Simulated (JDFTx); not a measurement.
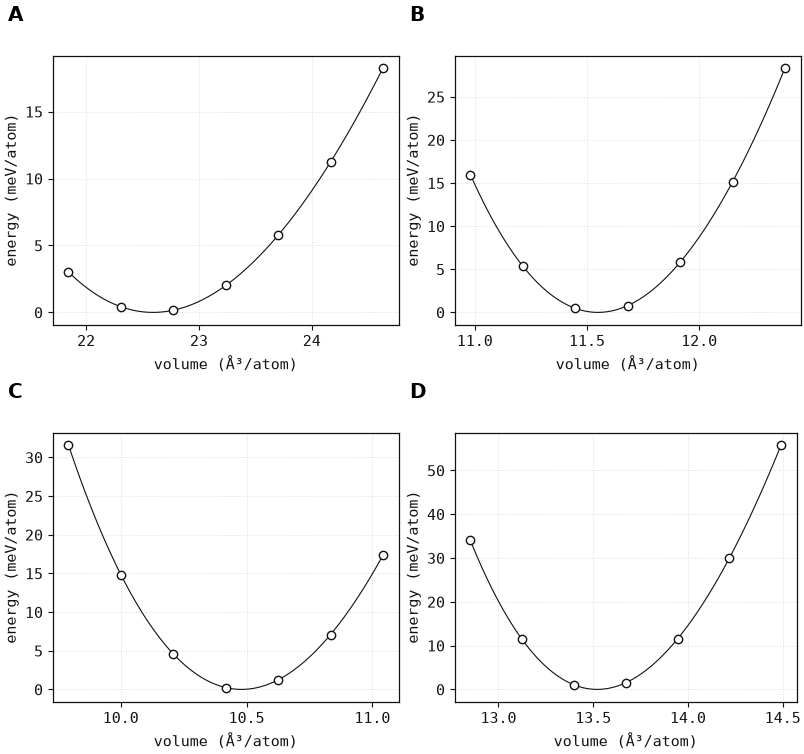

Each panel shows the energy against volume for one of these solids: AlN, F-43m (No. 216); BP, F-43m (No. 216); Mg, P6_3/mmc (No. 194); Rh, Fm-3m (No. 225).

Method: plane-wave DFT, no spin polarisation; energies at scaled volumes of the given cell, shape and fractions fixed, counted from the fit's minimum, third-order Birch-Murnaghan fit (JDFTx 1.7.0 (patched build)). Level: PBEsol.

Question: Match the panels to the solids.

Answer: A is Mg (energy from 0.16 meV/atom to 18.27 meV/atom, V0 22.59 Å³/atom, B0 36.8 GPa); B is BP (energy from 0.47 meV/atom to 28.35 meV/atom, V0 11.55 Å³/atom, B0 169 GPa); C is AlN (energy from 0.24 meV/atom to 31.61 meV/atom, V0 10.48 Å³/atom, B0 201 GPa); D is Rh (energy from 1.05 meV/atom to 55.78 meV/atom, V0 13.52 Å³/atom, B0 296 GPa).

For Mg, limits of the calculation: the atomic fractions, and in a volume scan the shape, are frozen while scaling, which makes layered, chain and framework solids too stiff.
